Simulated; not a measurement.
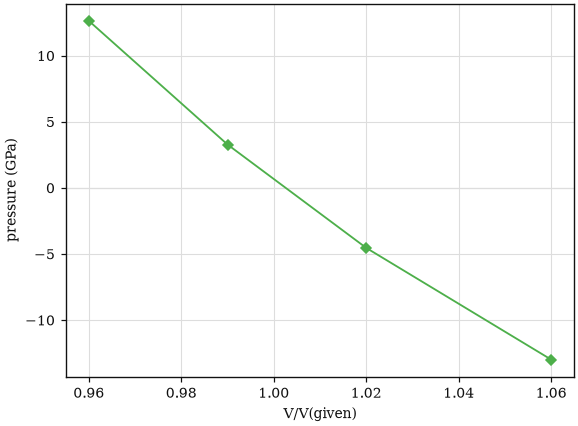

The picture above shows the pressure against V/V(given).

Calculation: periodic Kohn-Sham DFT of a crystal at fixed atoms, scaled to the stated factor times the given cell; pressure positive in compression, energy less spherical unpolarised free atoms. Level: PBEsol.

**For which of these solids was it computed?**
A. Ca₂AsI, R-3m (No. 166), 31.1 Å³/atom
B. TiPt₃, Pm-3m (No. 221), 14.8 Å³/atom
C. Y₂C, R-3m (No. 166), 22.7 Å³/atom

B, TiPt₃: pressure from −13.0 GPa to 12.6 GPa. The others give: Y₂C, pressure from −6.879 GPa to 0.519 GPa; Ca₂AsI, pressure from −2.598 GPa to 0.897 GPa.

For Ca₂AsI, limits of the calculation: PAW files made with PBE; field gradient without spin-orbit coupling on heavy atoms; no spin-orbit coupling on heavy atoms; the atomic fractions, and in a volume scan the shape, are frozen while scaling, which makes layered, chain and framework solids too stiff.

For TiPt₃, limits of the calculation: PAW files made with PBE; field gradient without spin-orbit coupling on heavy atoms; no gap: field gradients move with the k mesh; no spin-orbit coupling on heavy atoms.

For Y₂C, limits of the calculation: PAW files made with PBE; no gap: field gradients move with the k mesh; the atomic fractions, and in a volume scan the shape, are frozen while scaling, which makes layered, chain and framework solids too stiff.

Run times: 14 timed runs behind this (inputs of 3 to 4 atoms) took 5.5 to 47 s of wall time each (median 11 s), on one thread of Arm Neoverse V1 or Arm Neoverse V2. Launch command: `dft run input.yaml --threads 1 --pin off --max-ram 4096MiB --backend cpu --events-out ev --progress --plain --runs-dir out`. The hosts were shared, so the times are rough. The program was a development build.
